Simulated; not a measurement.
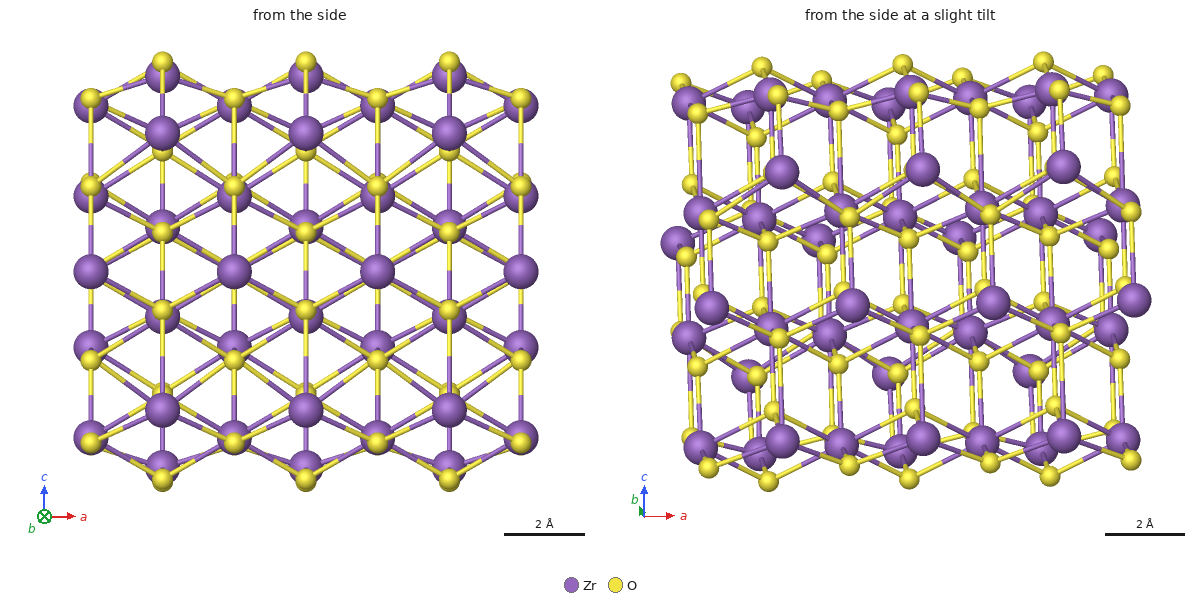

A ball-and-stick picture of a periodic slab, seen from the side and from the side at a slight tilt. The surface normal points up in side views; the vacuum is left out. 3×1 cells are drawn in the plane, with atoms at the edges repeated.

The cell holds 11 Zr, 22 O. The slab was cut from bulk ZrO2 (Fm-3m).

> What is the thickness of the slab?

About 11 Å from the lowest to the highest atom.

> Index the surface.

(2 1 1).

Electronic-structure method: unnamed code, DFT r2SCAN, scalar-relativistic, plane waves, PAW. Parameters: plane waves up to 500 eV, a 7×3×1 k-point mesh, Gaussian smearing of 0.05 eV, no spin polarisation.

> How do the band edges align with the vacuum level on the upper side?

The valence edge lies 6.09 eV below it (ionisation potential) and the conduction edge 2.16 eV (electron affinity). These are Kohn-Sham band edges, only estimates of the true removal and addition energies, and on cut faces they can belong to dangling-bond states in place of the bulk bands.

Starting structure: a structure based on an entry of the Crystallography Open Database, from which, or from its relaxed cell, a slab was cut. The atoms were relaxed in a fixed cell with the program, DFT r2SCAN, scalar-relativistic, plane waves, PAW.

Run time: the r2SCAN relaxation behind this (33 atoms in its input) took 4 min on 4 threads of AMD EPYC 9R45 (Zen 5), with a peak memory of 5 GiB. Launch command: `dft run input.yaml --threads 4 --pin off --max-ram 10240MiB --backend cpu --events-out ev --progress --plain --runs-dir out`. The host was shared, and the program was a development build.
